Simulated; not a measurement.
BN

The calculation's input:

```
crystal:
  lattice:
    - [2.4627088143, 0.002212767, -0.2326798567]
    - [-1.2222279477, 2.138014376, 0.232664754]
    - [-0.9415886268, -0.8838372576, 3.134373072]
  atoms:
    - { symbol: B, position: [0.9913389226, 0.9915722446, -0.0057028328] }
    - { symbol: "N", position: [0.6568100774, 0.3243117554, 0.9925078328] }
basis:
  ecutwfc: 420
kpoints:
  mp_grid: { grid: [12, 12, 12] }
hamiltonian:
  xc: pbe
  dispersion: d3bj
scf:
  occupations: { method: gaussian, width: 0.02 }
output:
  forces: true
  stress: true
  eigenvalues: true
  write_density: true
  write_potential: true
  elf: true
  volumetric_format: npy
relax:
  adjacent_minimum: "off"
  f_tol: 0.01
  max_steps: 30
  cell: { stress_tol: 0.1, fix: [volume] }
```

Command:

```sh
dft run input.yaml --threads 1 --pin off --max-ram 2560MiB --backend cpu --events-out ev --progress --plain --runs-dir out
```

Below, planes, directions and counts refer to the conventional cell (a = 2.50 Å, b = 2.50 Å, c = 9.06 Å, α = 90.02°, β = 90.00°, γ = 120.00°).

The fields are those of the relaxed geometry.

Space group R3m; a structure from a database of computed crystals, not necessarily the ambient phase; changed on purpose from its base cell (volume × 0.91, shape and atoms relaxed); computed pressure about 4 GPa in this cell.

Level of theory: DFT PBE+D3(BJ), scalar-relativistic, plane waves, PAW.

### Predict the valence pseudo-density and electron localisation function between the atoms.

B–N (1.44 Å): ρ at the midpoint is about 1.8 e/Å³; the ELF peaks at about 0.95 between the atoms: a polar covalent bond.

### Does the calculation make it a metal, or give it a gap?

It is gapped, with a Kohn–Sham gap of 4.0 eV at the computed k-points, an upper bound to the gap of this method.

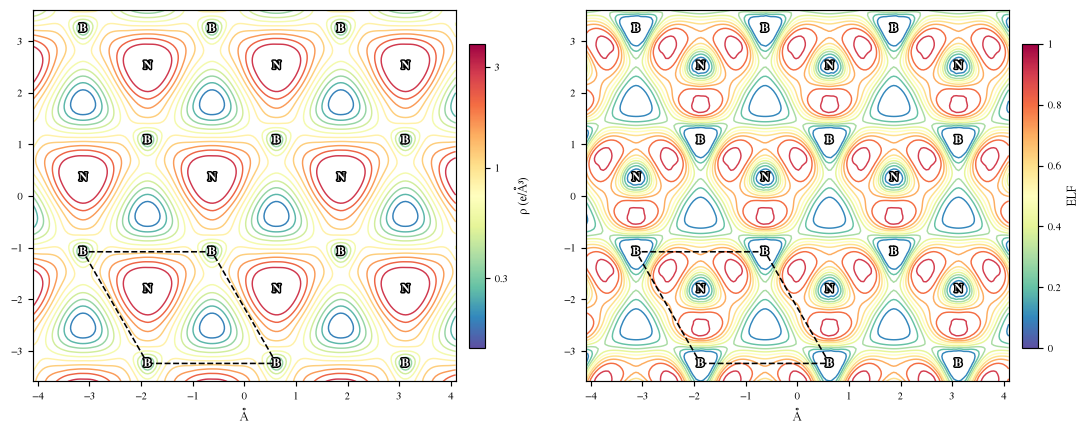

Computed valence pseudo-density and electron localisation function on the (001) plane of the conventional cell, in this order. 

Core electrons are frozen (PAW), and the valence fields are smoothed inside the atomic spheres.

The PBE+D3(BJ) fixed-volume relaxation behind this (2 atoms in its input) took 57 s of wall time on one thread of Arm Neoverse V1. The host was shared, so the time is rough. The program was a development build.
